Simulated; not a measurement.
Input file:

```
crystal:
  lattice:
    - [5.747, 0.0, 0.0]
    - [0.0, 5.747, 0.0]
    - [0.0, 0.0, 5.747]
  atoms:
    - { symbol: Ca, position: [0.0, 0.0, 0.0] }
    - { symbol: Ca, position: [0.5, 0.5, 0.5] }
    - { symbol: Pd, position: [0.25, 0.0, 0.5] }
    - { symbol: Pd, position: [0.5, 0.75, 0.0] }
    - { symbol: Pd, position: [0.75, 0.0, 0.5] }
    - { symbol: Pd, position: [0.5, 0.25, 0.0] }
    - { symbol: Pd, position: [0.0, 0.5, 0.75] }
    - { symbol: Pd, position: [0.0, 0.5, 0.25] }
    - { symbol: O, position: [0.25, 0.25, 0.25] }
    - { symbol: O, position: [0.25, 0.75, 0.75] }
    - { symbol: O, position: [0.75, 0.75, 0.25] }
    - { symbol: O, position: [0.75, 0.25, 0.75] }
    - { symbol: O, position: [0.75, 0.75, 0.75] }
    - { symbol: O, position: [0.75, 0.25, 0.25] }
    - { symbol: O, position: [0.25, 0.25, 0.75] }
    - { symbol: O, position: [0.25, 0.75, 0.25] }
basis:
  ecutwfc: 420
kpoints:
  mp_grid: { grid: [6, 6, 6] }
hamiltonian:
  xc: pbe
scf:
  occupations: { method: gaussian, width: 0.1 }
output:
  forces: true
  stress: true
  eigenvalues: true
  write_density: true
  write_potential: true
  elf: true
  volumetric_format: npy
relax:
  adjacent_minimum: "off"
  f_tol: 0.005
  max_steps: 80
  cell: { stress_tol: 0.05 }
```

Command:

```sh
dft run input.yaml --threads 4 --pin off --max-ram 10240MiB --backend cpu --events-out ev --progress --plain --runs-dir out
```

Below, planes, directions and counts refer to the conventional cell (a = 5.82 Å, b = 5.82 Å, c = 5.82 Å, α = 90.00°, β = 90.00°, γ = 90.00°).

The fields are those of the relaxed geometry.

Space group Pm-3n.

Method: DFT PBE, scalar-relativistic, plane waves, PAW.

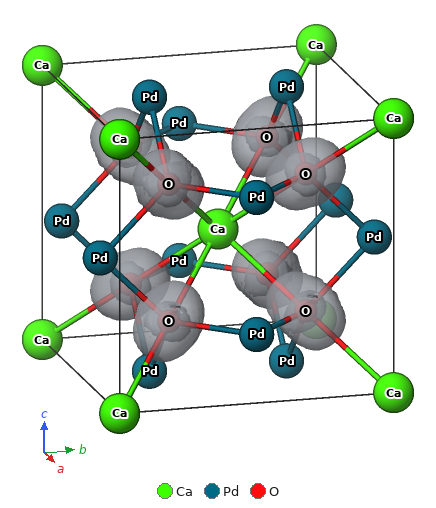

CaPd₃O₄. Isosurface of the electron localisation function at 0.75 (grey), seen slightly off an axis. Only the valence region is drawn (cores and ρ < 0.01 e/Å³ removed). Sticks mark near contacts.

Question: Describe the localisation domains.

Answer: The surface consists of eight regions wrapped around O (the valence shell of each), counted in one cell of 16 atoms. Any copies at cell faces, edges or corners count once. Along the contacts the grid gives the following. Pd–O (2.06 Å): the ELF peaks at about 0.80 in the valence shell of O, 0.6 Å from its nucleus, and is about 0.15 at the midpoint: no localised pair shows between them. Ca–O (2.52 Å): the ELF is about 0.05 at the midpoint (no shared electron pair shows on this line).

Question: Does the calculation give a band gap?

Answer: It has no gap at the Fermi level in this calculation; for some compounds with open d or f shells that is a failure of the functional, or of the magnetic order tried, and not a property.

Run time: the PBE cell relaxation behind this (16 atoms in its input) needed 17 s of wall time on 4 threads of AMD EPYC 9R45 (Zen 5), with a peak memory of 0.95 GiB. The host was shared, and the program was a development build.
